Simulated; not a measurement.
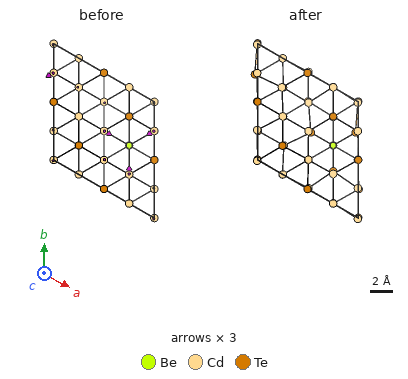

The structure of a defect cell of composition BeCd$_{15}$Te$_{16}$ before (left) and after (right) a relaxation, at one scale. The purple arrows give the displacements, magnified 3 times.

Style: ball-and-stick. Shown: the cell of the calculation (origin shifted), along the c axis.

All numbers below come from DFT PBE, scalar-relativistic, plane waves, PAW. (plane-wave cutoff 420 eV; k-point mesh 2 × 2 × 2; occupations gaussian; smearing width 0.02 eV; mesh shifted by (0.5, 0.5, 0.5); no spin polarisation; atoms relaxed in a fixed cell; force threshold 0.03 eV/Å; at most 40 steps)

Q: Describe what moved and what it gained.

A: The largest moves, 0.33 Å, are those of Te atoms. By element the largest moves are Te 0.33 Å, Cd 0.09 Å. Be stays in place. The lattice vectors keep their values. Near-neighbour distances that change, for instance: Be–Te 2.867 → 2.541 Å, Cd–Te 2.867 → 2.913 Å, Cd–Te 2.867 → 2.891 Å. Among the angles between lasting bonds that change: Te–Cd–Te 109.5° → 115.2°, Cd–Te–Cd 109.5° → 104.1°, Be–Te–Cd 109.5° → 114.4°. Over 3 accepted moves (4 points after the start) the energy falls by 0.865 eV per cell of the calculation. Largest force component: 0.66 eV/Å at the start, 0.015 eV/Å at the end. 1 step only repeated the SCF at the same geometry.

The PBE relaxation behind this (32 atoms in its input) needed 86 s of wall time on 8 threads of Arm Neoverse V2, with a peak memory of 3.7 GiB. The command was `dft run input.yaml --threads 8 --pin off --max-ram 16384MiB --backend cpu --events-out ev --progress --plain --runs-dir out`. The host was shared with other jobs. The program was a development build.
